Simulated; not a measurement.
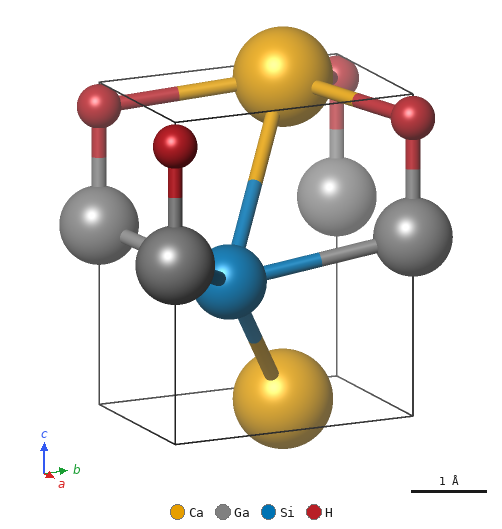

The figure gives a ball-and-stick picture of the atoms, viewed slightly off an axis. The conventional unit cell is drawn as a box.

Lattice: a = 4.418 Å, b = 4.418 Å, c = 4.382 Å, α = 90.00°, β = 90.00°, γ = 120.00°.

A stick is drawn for Ca–H up to 2.79 Å, Ca–Si up to 3.73 Å, Ga–H up to 2.03 Å, Ga–Si up to 3.03 Å (cut-off distances).

Question: What ratio of elements does the structure have?

Answer: CaGaSiH. The cell holds 1 Ca, 1 Ga, 1 Si, 1 H, counting shared atoms by their share.

Question: Space group?

Answer: P3m1 (No. 156), with Ca on 1b, Ga on 1a, Si on 1c and H on 1a.

Question: How do the bonded atoms link up through the crystal?

Answer: With all bonds counted the structure is a three-dimensional framework. Leaving out the bonds to Ca, what remains is GaSiH layers parallel to (001).

Origin of the cell: a structure as deposited in the Crystallography Open Database. The cell was then strained or its atoms displaced on purpose. The program was used for an electronic-structure calculation on it.

At this level of theory the cell isn't at rest (stretched, at -7 GPa and force components up to 0.8 eV/Å), so its distances can differ from those at equilibrium, the more so the softer the solid.

Cost: the PBEsol single point behind this (4 atoms in its input) needed 13 s of wall time on one thread (processor not recorded). The program was a development build.
